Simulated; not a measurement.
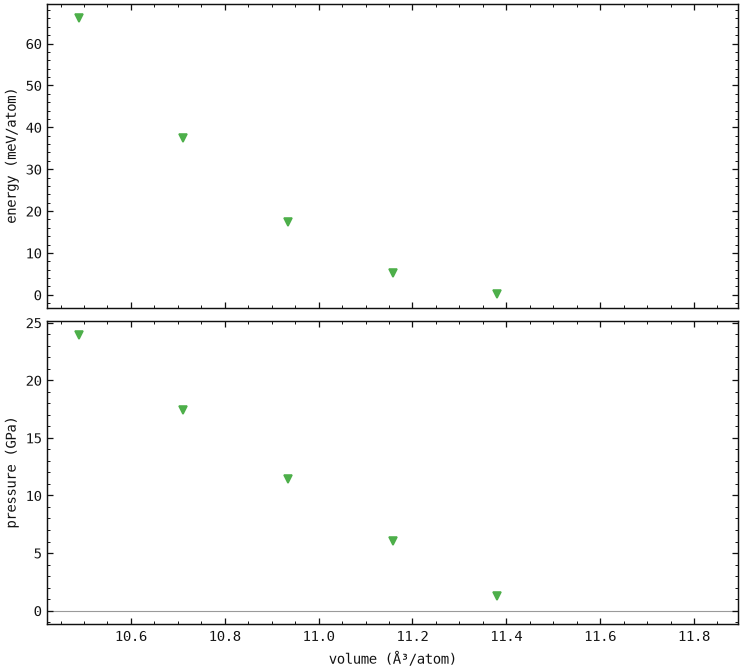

The plot gives the computed energy and pressure against volume for ZrO₂, space group P4_2/nmc (No. 137).

Structure:
```
CELL_PARAMETERS angstrom
3.59610 0.00000 0.00000
0.00000 3.59610 0.00000
0.00000 0.00000 5.17700
ATOMIC_POSITIONS crystal
Zr 0.50000 0.50000 0.50000
Zr 0.00000 0.00000 0.00000
O 0.50000 0.00000 0.79700
O 0.50000 0.00000 0.29700
O 0.00000 0.50000 0.70300
O 0.00000 0.50000 0.20300
```

How it was computed, with an electronic-structure code: plane-wave DFT, no spin polarisation; energies at scaled volumes of the given cell, shape and fractions fixed, counted from the fit's minimum, third-order Birch-Murnaghan fit. Level: PBE.

k mesh 7×7×5; occupations Fermi–Dirac; smearing width 0.05 eV; potentials SPMS NC; wave cutoff 1034 eV; density cutoff 4136 eV.

The points at volume 11.60 Å³/atom and 11.83 Å³/atom are left out of the plot. What values does the calculation give there?

```json
{"volume (Å³/atom)": "11.60", "energy (meV/atom)": "1.61", "pressure (GPa)": "-3.14"}
{"volume (Å³/atom)": "11.83", "energy (meV/atom)": "8.78", "pressure (GPa)": "-7.09"}
```

Note: shape and atomic fractions are frozen while scaling, which makes layered, chain and framework solids too stiff.

The PBE equation of state behind this (6 atoms in its input) needed 37 s on 2 threads of AMD EPYC 7B13 (Zen 3). The host was shared, and the program was a development build.
